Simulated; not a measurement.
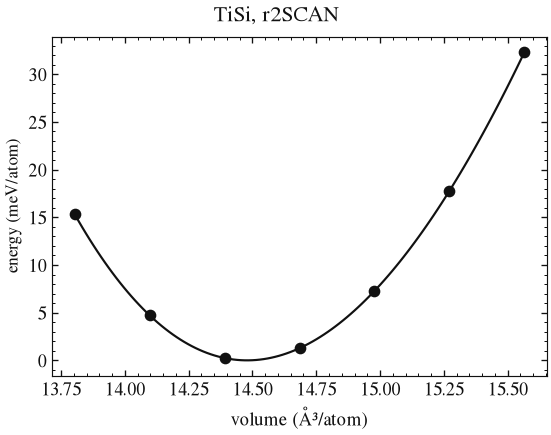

Plotted: energy against volume for TiSi, space group Amm2 (No. 38).

Structure:
```xyz
2
Lattice="3.7989 0.0000 0.0000 0.0000 1.8067 2.1395 0.0000 -1.8067 2.1395" Properties=species:S:1:pos:R:3 pbc="T T T"
Ti    0.0000    0.0000    0.1919
Si    1.8995    0.0000    2.3819
```

How it was computed, with an electronic-structure code: plane-wave DFT, no spin polarisation; energies at scaled volumes of the given cell, shape and fractions fixed, counted from the fit's minimum, third-order Birch-Murnaghan fit. Level: r2SCAN.

k mesh 7×10×10; occupations Fermi–Dirac; smearing width 0.05 eV; potentials built-in PAW; wave cutoff 500 eV; density cutoff 2000 eV.

From this curve and the settings, what does the calculation give for the pressure at the same points?

The pressure falls from 7.54 GPa at volume 13.80 Å³/atom to −8.95 GPa at 15.57 Å³/atom, and changes sign near 14.48 Å³/atom.

| volume (Å³/atom) | pressure (GPa) |
| --- | --- |
| 13.80 | 7.54 |
| 14.10 | 4.05 |
| 14.39 | 0.89 |
| 14.68 | −1.97 |
| 14.98 | −4.55 |
| 15.27 | −6.87 |
| 15.57 | −8.95 |

Caveats: the atomic fractions, and in a volume scan the shape, are frozen while scaling, which makes layered, chain and framework solids too stiff.

The r2SCAN equation of state behind this (2 atoms in its input) took 46 s of wall time on 2 threads of Arm Neoverse V1. The host was shared with other jobs. The program was a development build.
